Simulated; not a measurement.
Run report: MoSe₂, single-point calculation

MoSe₂ (R3m, 3 atoms in the cell), computed with DFT PBE+D3(BJ), scalar-relativistic, plane waves, PAW, PAW set soft_1, no spin polarisation.

The structure derives from an entry of the Crystallography Open Database. Figures and captions count atoms from 1; the log counts them from 0 in places.

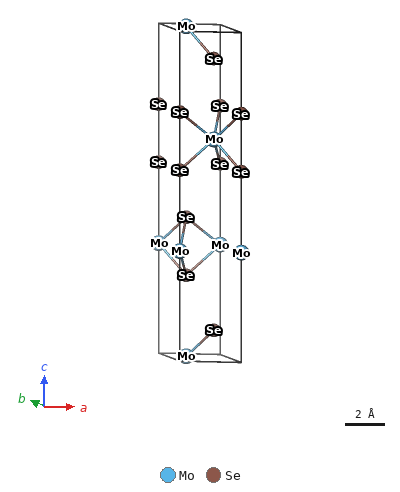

Fig. 1: The input geometry (ball-and-stick view of the cell 3 times as large as that of the calculation, set on its symmetry axes, seen slightly off an axis). Near neighbours in the crystal (not all of them lie inside the picture): Mo has 6 Se at 2.40 Å; Se has 3 Mo at 2.40 Å.

Input file:
```yaml
crystal:
  lattice:
    - [1.61385, 0.9317567319, 5.7224333333]
    - [-1.61385, 0.9317567319, 5.7224333333]
    - [0.0, -1.8635134639, 5.7224333333]
  atoms:
    - { symbol: Mo, position: [0.6668514885, 0.6668514885, 0.6668514885] }
    - { symbol: Se, position: [0.2454751584, 0.2454751584, 0.2454751584] }
    - { symbol: Se, position: [0.4214400198, 0.4214400198, 0.4214400198] }
basis:
  ecutwfc: 420
kpoints:
  mp_grid: { grid: [9, 9, 9] }
hamiltonian:
  xc: pbe
  pseudopotentials: { kind: paw, paw: { folder: soft_1 } }
  dispersion: d3bj
scf:
  occupations: { method: gaussian, width: 0.05 }
output:
  forces: true
  stress: true
  eigenvalues: true
  write_density: true
  write_potential: true
  elf: true
  volumetric_format: npy
```

Machine: 1 thread of Arm Neoverse N1, 98 GiB of memory available, shared host.

Run as:
```bash
dft run input.yaml --threads 1 --pin off --max-ram 2048MiB --backend cpu --events-out ev --progress --plain --runs-dir out
```

Log:
```
basis.fft_grid_basis auto: the FFT boxes are laid along the combinations [[1, -1, 0], [0, 1, 0], [0, -1, 1]] of the cell's own vectors, 3.228, 6.018 and 3.228 Å long. The dense box has 24×45×24 points. Along the cell's own vectors, as sized, it would have 45×45×45, 3.52 times as many. Of the 6 symmetry operations that the crystal satisfies within crystal.symmetry.tolerance (time reversal apart; of a slab, those that keep its plane) the dense box along the cell's own vectors carries 6, and the one as laid loses 4 of those. basis.fft_grid_basis: typed keeps the cell's own vectors: state it where this run's energies or levels are differenced outside the engine with another run's, or held beside a run that keeps those vectors. Those combinations have planes normal to reciprocal vector 3, as the cell's own vectors have. Each planar average written beside output.write_density, output.write_potential has a row for each plane of the box: 24. The volumetric files lie along those combinations, not along the cell's own vectors: a cube or XSF file states them, and fields.json those of NumPy files.
Engine: dft, aarch64-unknown-linux-gnu
Pseudopotentials: kind: paw
Pseudopotential: Mo, paw, valence charge 14, recommended cutoff 420 eV (normal), [file]
Pseudopotential: Se, paw, valence charge 16, recommended cutoff 420 eV (normal), [file]
Functional definition: PBE
  parameter kappa = 0.804
  parameter beta = 0.06672455060314922
  exchange = pbe_x(kappa = kappa, mu = beta*pi^2/3)
  correlation = pbe_c(beta = beta)
Crystal: 3 atoms, lattice volume = 51.629 Å³
Basis set: ecut = 420 eV, 1021 PW (Γ), FFT grids on a1−a2, a2, −a2+a3, exchange–correlation on 48×90×48 points (8 copies of the dense FFT grid, shifted against one another)
Bands: 28, of which v1, the nominal top of the filled ones, is band 23 counted from 1 (22 counted from 0)
Symmetry: 6 space group operations
Space group: R3m (ITA 160), of the structure as read, at distance tolerance 3.7e-5 Å
k-points: 85 of 729 (time reversal used)
Non-local potential: Mo, projectors of the file, l = 0: 3, l = 1: 2, l = 2: 2, l = 3: 1
Non-local potential: Se, projectors of the file, l = 0: 2, l = 1: 2, l = 2: 3, l = 3: 1
PAW form: soft (Blöchl's): semilocal exchange-correlation on the pseudo side does not see the compensation charge
PAW one-centre angular grid: Mo, 590 points (default); XC on 64 Gauss nodes
PAW one-centre angular grid: Se, 590 points (default); XC on 64 Gauss nodes
Initial density: superposition of atomic densities (chi_scale 0.1, normalization cell, long waves kept (reshape's long-wave potential 0.04 eV rms))
Initial wavefunctions: pseudopotential atomic-orbital guess
Functional: x = pbe(κ = 0.804, μ = 0.2195149727645171), c = pbe(β = 0.06672455060314922)
SCF iter   1: F=—  HF=-15897.518909 eV  |F-HF|=—  |Δ(HF+E_count)|=         —  Δρ=4.50e-2  dr2=2.34e0  ethr=3.10e-3  ⟨swp⟩=6.0  Hψ=9722  notcnv=0
preconditioner: auto → none  [insulator: Δε(μ)=0.092 eV  Ē_g=9.589 eV  σ=0.050 eV  W_gap=0.51  n_scr=16 (ndim 8)  ℏωp=21.9 eV  f_vac=0.001  D(μ)=0.81/eV (n_scr^D=2)  ε∞_Penn≈6.2]
SCF iter   2: F=—  HF=-15896.984873 eV  |F-HF|=—  |Δ(HF+E_count)|=   5.34e-1  Δρ=2.11e-2  dr2=1.97e-1  ethr=3.10e-3  ⟨swp⟩=3.2  Hψ=4305  notcnv=0  defer=83
SCF iter   3: F=—  HF=-15896.942668 eV  |F-HF|=—  |Δ(HF+E_count)|=   4.22e-2  Δρ=1.02e-2  dr2=2.66e-2  ethr=4.28e-4  ⟨swp⟩=2.1  Hψ=3250  notcnv=0  defer=83
SCF iter   4: F=—  HF=-15896.939937 eV  |F-HF|=—  |Δ(HF+E_count)|=   2.73e-3  Δρ=2.18e-3  dr2=1.69e-3  ethr=5.79e-5  ⟨swp⟩=2.9  Hψ=4153  notcnv=0  defer=83
SCF iter   5: F=—  HF=-15896.939916 eV  |F-HF|=—  |Δ(HF+E_count)|=   2.04e-5  Δρ=3.54e-4  dr2=7.97e-5  ethr=3.68e-6  ⟨swp⟩=2.7  Hψ=4199  notcnv=0  defer=83
SCF iter   6: F=—  HF=-15896.939895 eV  |F-HF|=—  |Δ(HF+E_count)|=   2.11e-5  Δρ=6.40e-5  dr2=1.19e-6  ethr=1.73e-7  ⟨swp⟩=2.0  Hψ=4246  notcnv=0  defer=83
SCF iter   7: F=-15896.939896 eV  HF=-15896.939896 eV  |F-HF|=3.78e-8  |Δ(HF+E_count)|=   5.74e-7  Δρ=1.40e-5  dr2=4.12e-8  ethr=2.17e-10  ⟨swp⟩=14.9  Hψ=21233  notcnv=0
SCF 1 converged in 7 iterations: F = -15896.939896 eV  dr2 = 4.12e-8
  Residual-converged pass: ⟨swp⟩=1.0  Hψ=2722  notcnv=0  max |occ|·‖R‖ = 7.0e-9 eV (tolerance 1.0e-8 eV)  dr2=4.12e-8  dr2_onsite=5.62e-9  max |Δocc| = 4.3e-13
  greatest PAW one-centre occupation: 1.000 electrons in one spin orbital (limit 2), on the Se atom at site 1 (counted from 0), in its partial waves of l = 2
```

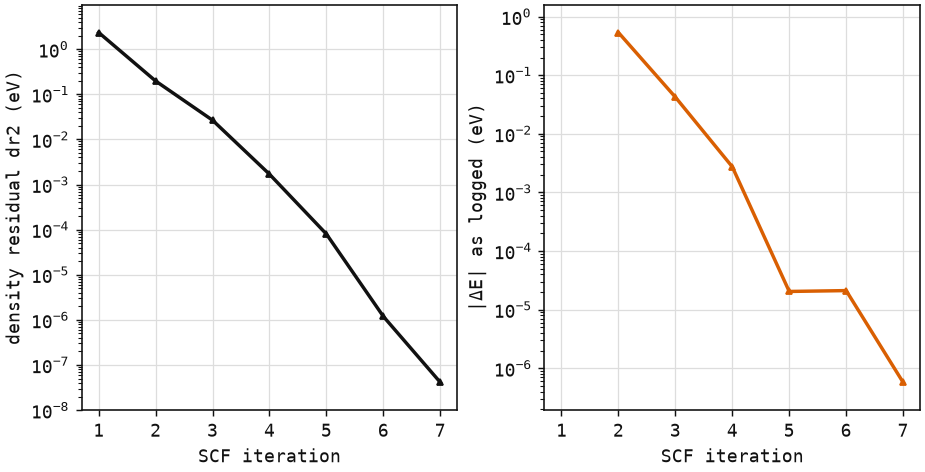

Fig. 2: Convergence of the self-consistent field: density residual dr2 and size of the energy change against the SCF iteration. The residual falls at every step.

```
SCF converged after 7 iterations
Free energy (F): -15896.939896 eV
Harris-Foulkes:  -15896.939896 eV  (|F-HF|=3.78e-8)
Internal energy: -15896.939243 eV  (E = F + TS)
E sigma→0 (E₀):  -15896.939570 eV
Entropy (-TS):   -0.000652 eV (-0.217 meV/atom)
Fermi energy:    15.826247 eV
--- Per-component energies (eV) ---
  E_band       = -705.210856
  E_kinetic    = 658.648428
  E_local      = -5725.946595  (includes V_loc(G=0)·N_el)
  E_nonlocal   = -559.966860
  E_hartree    = 2932.753900
  E_xc         = -352.541579
  E_vxc        = -408.720786  (∫ρ·V_xc dr)
  E_paw        = -7471.684404  (= ΣΔE_a)
  E_vpaw       = -534.727752  (= ΣTr[D̂ρ^β])
  E_aug_tail   = -0.000716  (compensation charges beyond the density's cutoff)
  E_ewald      = -5376.545576
  E_disp       = -1.655842  (pairwise vdW)
  E_smearing   = -0.000652  (= −TS)
  E_closure    = 0.000000  (closes the sum)
  Σ components = -15896.939896   (vs F -15896.939896, Δ=0.00e0)
--- Forces (eV/Å), atoms counted from 1 ---
  atom   1  Mo    -0.00000000    -0.00000000     0.00267712
  atom   2  Se     0.00000000     0.00000000    -3.46189015
  atom   3  Se    -0.00000000    -0.00000000     3.45924524
  max |Σ_I F_I| component: 3.22e-5 eV/Å
--- Stress (GPa, compression-positive) ---
       20.157619       0.000000       0.000000
        0.000000      20.157619      -0.000000
        0.000000      -0.000000      37.829323
  P = ⅓ Tr σ = 26.0482 GPa (260.482 kbar)
--- Band table (eV; the first three rows and the last of 85) ---
  k-point 0: bands = ["-46.0464", "-32.8911", "-32.8911", "-32.8715", "-32.8715", "-32.8554", "-32.8554", "-32.8396", "-32.8309", "-32.8309", "-32.8121", "-20.3068", "-20.0944", "-20.0944", "-0.7870", "1.6198", "7.4500", "11.5988", "11.5988", "12.8490", "12.8490", "14.1421", "15.5655", "17.5713", "17.5713", "18.5672", "18.5672", "20.5920"]
  k-point 1: bands = ["-46.0425", "-32.8910", "-32.8904", "-32.8714", "-32.8708", "-32.8555", "-32.8554", "-32.8392", "-32.8311", "-32.8310", "-32.8117", "-20.2959", "-20.1396", "-20.1042", "-0.5855", "1.6609", "7.6759", "11.2039", "11.8074", "12.3812", "12.5409", "14.1136", "15.3397", "17.5603", "17.7627", "17.8500", "18.3085", "21.5162"]
  k-point 2: bands = ["-46.0326", "-32.8908", "-32.8887", "-32.8712", "-32.8690", "-32.8559", "-32.8557", "-32.8384", "-32.8314", "-32.8313", "-32.8108", "-20.2684", "-20.2525", "-20.1287", "-0.0304", "1.7765", "8.1799", "10.4136", "11.3970", "11.9070", "12.3846", "13.8473", "14.4305", "16.8116", "17.6294", "18.2512", "18.4638", "22.8108"]
  k-point 84: bands = ["-46.0425", "-32.8910", "-32.8904", "-32.8714", "-32.8709", "-32.8556", "-32.8555", "-32.8391", "-32.8310", "-32.8308", "-32.8119", "-20.2963", "-20.1396", "-20.1042", "-0.0033", "0.6953", "9.5583", "11.0720", "11.1459", "11.7497", "12.6352", "13.1914", "15.3020", "17.4815", "17.7696", "18.0943", "18.3019", "21.4642"]
```

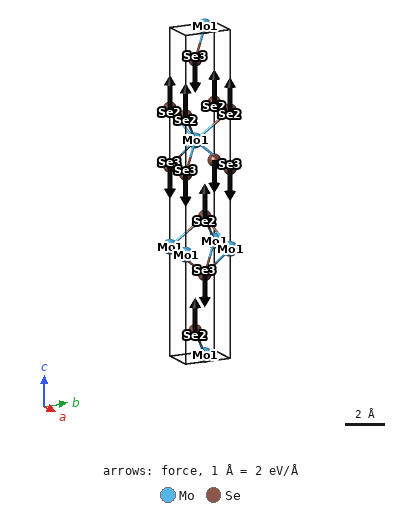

Fig. 3: Forces on the atoms as black arrows (ball-and-stick view of the cell 3 times as large as that of the calculation, set on its symmetry axes, seen slightly off an axis; atoms are numbered from 1 in the order of the input); the smallest are left out. The largest act on Se2, Se3 (3.46 eV/Å). The geometry is not a stationary point of this energy.

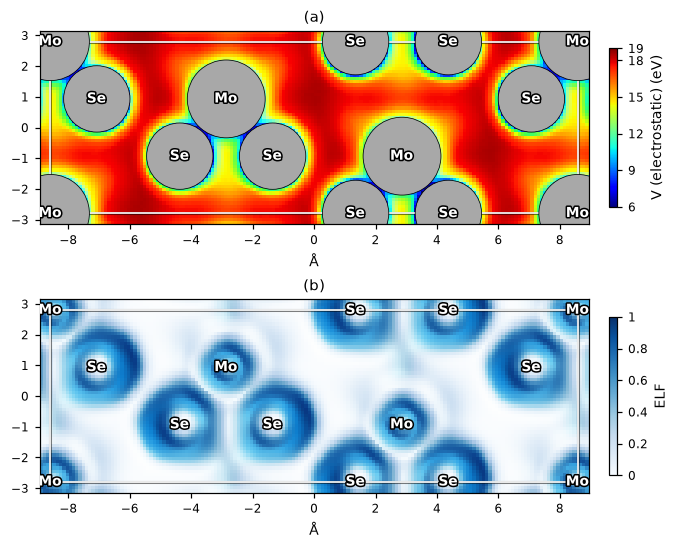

Fig. 4: (a) electrostatic potential (local pseudopotential plus Hartree) felt by an electron; (b) electron localisation function on the (110) plane of the conventional cell. Grey discs, where drawn, cover atomic cores. The section cuts through Mo and Se sites. Mo–Se (2.40 Å): the ELF is about 0.50 at the midpoint. The strong features right at Mo lie inside the PAW spheres (semicore, d or f shells) and say nothing about bonding. Outside the cores the potential energy rises away from the atoms and is highest about 2.2 Å from the nearest atoms; outside the discs it spans about 13 eV, and its zero is arbitrary. The fields are those of the smooth PAW valence density.

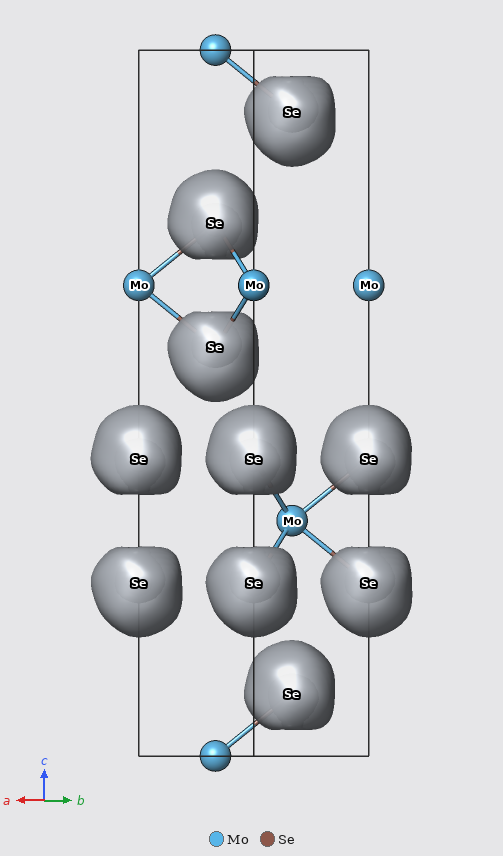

Fig. 5: Isosurface of the ELF at 0.65 (grey), seen along [110]. Core shells and regions of very low density are left out. Sticks mark near contacts. The outline is the cell set on symmetry axes. Values along the shortest contacts: Mo–Se (2.40 Å): the ELF is about 0.50 at the midpoint.

Results in brief:

- outcome: converged
- space group (tolerance 0.01 Å): R3m (160)
- electrons treated: 46
- free energy: −15896.9399 eV
- Fermi energy: 15.826 eV
- gap on the k-point mesh: none (metallic)
- pressure: 26.05 GPa
- largest force (length of the vector): 3.462 eV/Å
- wall time: 31 s
- peak memory: 0.39 GiB
